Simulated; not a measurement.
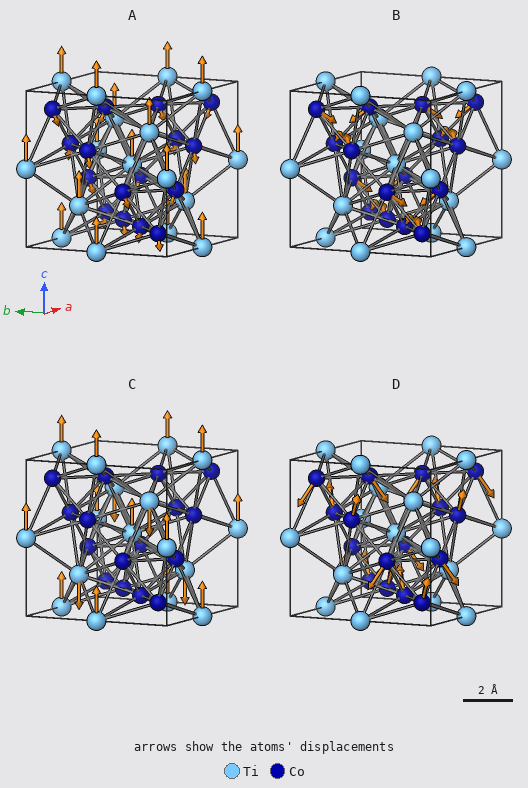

Four optical modes of a crystal of TiCo₂ at the zone centre, in no order (one member of each degenerate set). The orange arrows give the relative displacements of the atoms. Style: ball-and-stick. Shown: the conventional cell (4 times the calculation's cell), from a free direction. Lengths and directions refer to the drawn axes.

Computed with DFT PBEsol, scalar-relativistic, plane waves, PAW. (plane-wave cutoff 420 eV; k-point mesh 10 × 10 × 10; occupations fermi dirac; smearing width 0.15 eV; no spin polarisation)

The frequencies depend somewhat on the k-mesh and the smearing.

Order them from the lowest to the highest frequency (imaginary ones first).

Answer. A (161 cm⁻¹), D (207 cm⁻¹), C (239 cm⁻¹), B (394 cm⁻¹). A, T₁u: The kinetic energy is shared as Ti 69 %, Co 31 %. D, E_u: The Ti atoms stay at rest; atoms of one kind move against one another, with no net shift of their sublattice. C, T₂g: The Co atoms stay at rest; all motion is along c; atoms of one kind move against one another, with no net shift of their sublattice. B, A₂u: The Ti atoms stay at rest; atoms of one kind move against one another, with no net shift of their sublattice. The crystal is metallic in this run.

Limits of the set-up: an element that often carries a moment was run without spin polarisation.

Cost: a run of the PBEsol phonon calculation behind this took 2.8 min (wall time) on 2 threads of virtual AMD Turin (Zen 5), with a peak memory of 3.7 GiB. Command: `dft run input.yaml --threads 2 --pin off --max-ram 6144MiB --backend cpu --events-out ev --progress --plain --runs-dir out`. The host was shared with other jobs. The program was a development build.
